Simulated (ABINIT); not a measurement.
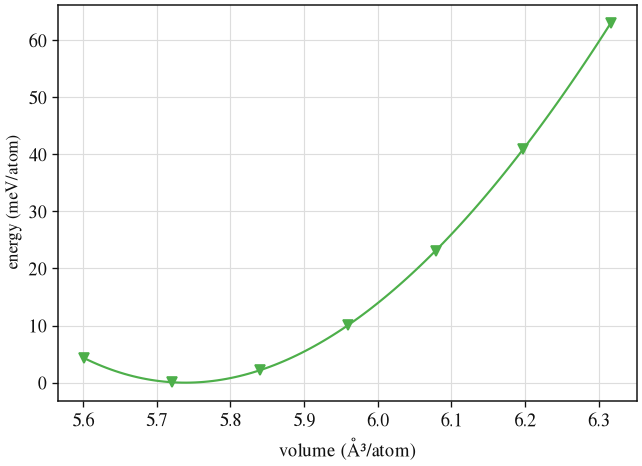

Plotted: energy against volume.

How it was computed, with ABINIT 10.8.3: plane-wave DFT, no spin polarisation; energies at scaled volumes of the given cell, shape and fractions fixed, counted from the fit's minimum, third-order Birch-Murnaghan fit. Level: LDA.

> For which of these solids was it computed?
A. BN, F-43m (No. 216)
B. KTaO₃, Pm-3m (No. 221)
C. Re, P6_3/mmc (No. 194)

A, BN: energy from 0.08 meV/atom to 63.08 meV/atom, V0 5.739 Å³/atom, B0 403 GPa. The others give: Re, energy from 1.79 meV/atom to 78.82 meV/atom, V0 14.66 Å³/atom, B0 389 GPa; KTaO₃, energy from 0.67 meV/atom to 59.50 meV/atom, V0 12.33 Å³/atom, B0 223 GPa.

For BN, limits of the calculation: pressures at fixed basis lie under the slope of the energies.

For KTaO₃, limits of the calculation: cutoff too low for stress; pressures at fixed basis lie under the slope of the energies; the cutoff is too low for a sound stress, which is left out.

For Re, limits of the calculation: pressures at fixed basis lie under the slope of the energies; the cutoff is too low for a sound stress, which is left out; the atomic fractions, and in a volume scan the shape, are frozen while scaling, which makes layered, chain and framework solids too stiff.

Time and hardware: 3 timed runs behind this (LDA equation of state; inputs of 2 to 5 atoms) took 69 s to 2.7 min of wall time each, on one thread of Arm Neoverse V1 or Arm Neoverse V2. Launch command: `abinit run.abi > log 2>&1`. The hosts were shared with other jobs, which can slow a run.
